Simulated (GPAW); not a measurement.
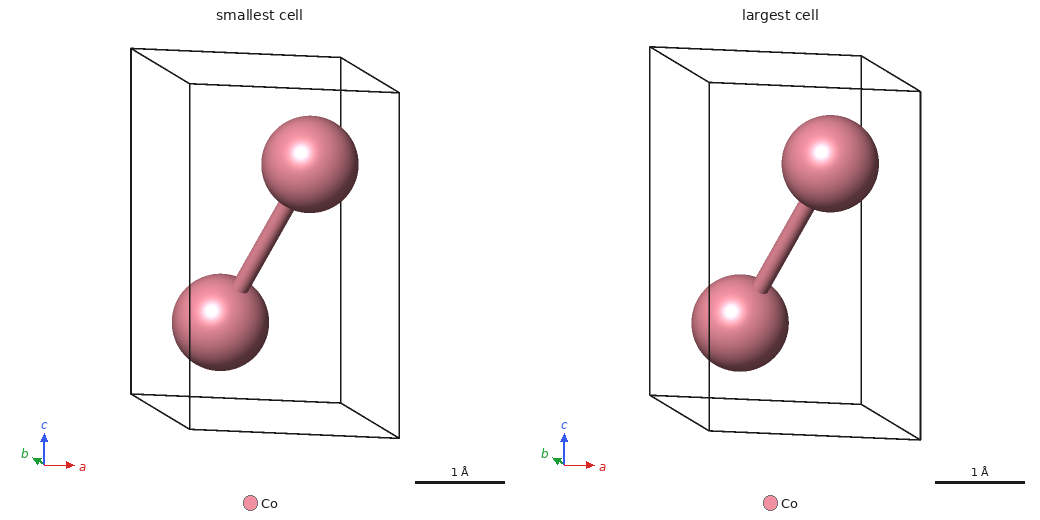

Co, hexagonal close-packed (Mg type), space group P6₃/mmc (No. 194), relaxed (cell and atoms, zero pressure) with five choices of dispersion term on top of PBEsol; the smallest and the largest of the relaxed conventional cells are drawn to one scale (sticks follow a distance rule). The start was a structure listed in the Materials Project.

Alike in all runs: GPAW 26.7.0; functional PBEsol; potentials PAW data sets generated in the run's folder for this functional; cutoff 600 eV; k mesh 9 × 9 × 5 on the run's cell of 2 atoms; occupations fermi-dirac, width 0.05 eV; collinear spin, ferromagnetic start; no spin-orbit coupling. All runs are metallic.

```tsv
level	volume (Å³/atom)	a (Å)	c (Å)
D3(BJ)	10.12	2.435	3.944
D4	10.23	2.443	3.958
D3(BJ)-ATM	?	?	?
none	10.37	2.454	3.977
D3	10.14	2.436	3.948
```

What does D3(BJ)-ATM give?

Volume 10.18 Å³/atom; a 2.439 Å; c 3.951 Å. That is between D3 and D4 in volume.

Order the levels by the relaxed volume, smallest first.

D3(BJ) (10.12 Å³/atom), D3 (10.14 Å³/atom), D3(BJ)-ATM (10.18 Å³/atom), D4 (10.23 Å³/atom), none (10.37 Å³/atom). Rows within a few tenths of a per cent can't be told apart.

Caveat: each step starts from the last one's moments, so a moment once lost doesn't come back; the grids may change between steps; pairwise dispersion terms can overbind metals strongly.

Cost: 5 timed runs behind this (inputs of 2 atoms) took 2.3 to 2.8 min of wall time each (median 2.7 min), on one thread of Intel Xeon Platinum 8488C (Sapphire Rapids). Among them: PBEsol cell relaxation, 2.6 min; PBEsol+D3(BJ) cell relaxation, 2.7 min; PBEsol+D3 cell relaxation, 2.8 min; PBEsol+D4 cell relaxation, 2.8 min. Each time covers all that its run computed. The hosts were shared with other jobs.
